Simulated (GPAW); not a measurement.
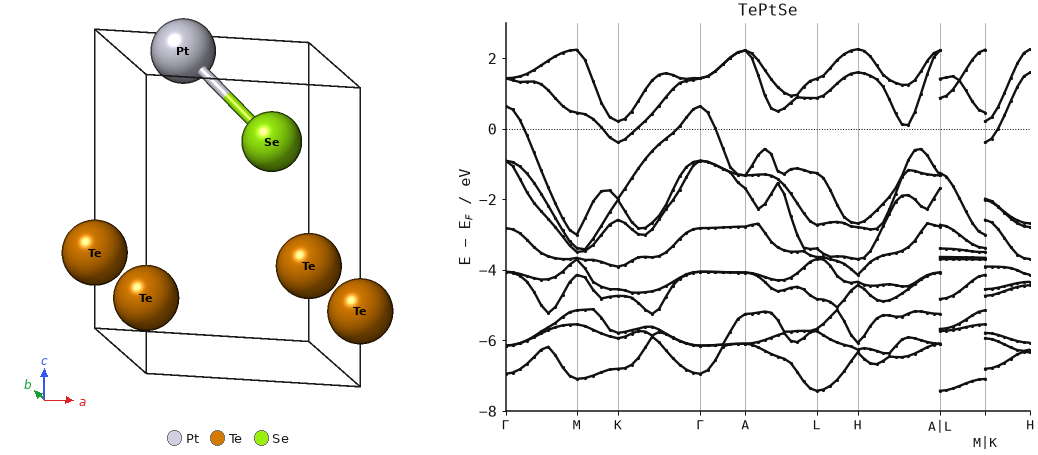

Band structure, beside the structure. Energies are counted from the Fermi level.

System: TePtSe, space group P3m1, 3 atoms in the cell.

```xyz
3
Lattice="3.9077 0.0000 0.0000 -1.9538 3.3841 0.0000 0.0000 0.0000 5.3424" Properties=species:S:1:pos:R:3 pbc="T T T"
Pt    0.0000    2.2561    5.3023
Te    0.0000    0.0000    1.3496
Se    1.9538    1.1280    4.0330
```

Computed with GPAW 26.7.0: r2SCAN, GPAW PAW data sets (gpaw-data 1.2.1), no spin polarisation, no spin-orbit coupling, 6×6×4 k mesh, 600 eV cutoff, Fermi-Dirac smearing of 0.05 eV.

> Is there a gap at the Fermi level?

A metal: bands cross the Fermi level along this path.

> Which levels at Γ lie nearest to the Fermi level?

At Γ the nearest levels lie 0.90 eV below and 0.64 eV above the Fermi level.

The PAW data sets were made with another functional. Spin-orbit coupling is left out, which matters for Pt, Te and Se. The k mesh is thin for a metal, so its Fermi level is uncertain. The cell comes from a database of computed structures, and whether it is the stable form of this composition wasn't checked. Bands are joined in order of energy, so crossings between the computed points show as kinks or gaps.

The r2SCAN band structure behind this (3 atoms in its input) needed 4.1 min on one thread of Arm Neoverse V2. The host was shared with other jobs, which can slow a run.
